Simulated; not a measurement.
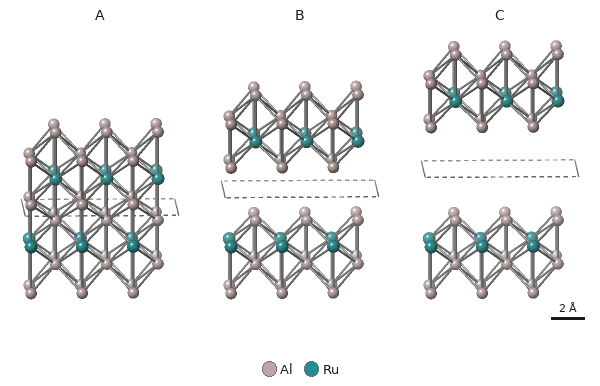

Frames of a one-coordinate scan of a crystal of Al2Ru (I4/mmm). Style: ball-and-stick. Shown: the layers on both sides of the dashed plane, from the side, nearly along that plane.

Level of theory: DFT r2SCAN, scalar-relativistic, plane waves, PAW. Set-up: plane-wave cutoff 500 eV; k-point mesh 15 × 15 × 3; occupations gaussian; smearing width 0.15 eV; no spin polarisation. Energies (free energies at the smearing named) are counted from the relaxed crystal.

Q: Which coordinate changes from frame to frame?

A: The crystal is pulled apart rigidly along the normal of the (0 0 1) plane of the conventional cell, at a cut between a plane of Al below and one of Al above, 1.54 Å apart. In the frames the opening is −0.30 Å (A), 2.00 Å (B), 4.50 Å (C). One cut stands in each cell, which starts 16.9 Å high; nothing is relaxed, and the dashed outline marks the cut. Their energies are 0.511 J/m², 2.995 J/m², 3.523 J/m².

Time and hardware: 12 of the runs behind this (r2SCAN single point; inputs of 12 atoms) needed 24 to 43 s of wall time each (median 33 s), on 2 threads of virtual AMD Turin (Zen 5). The hosts were shared, so the times are rough. The program was a development build.
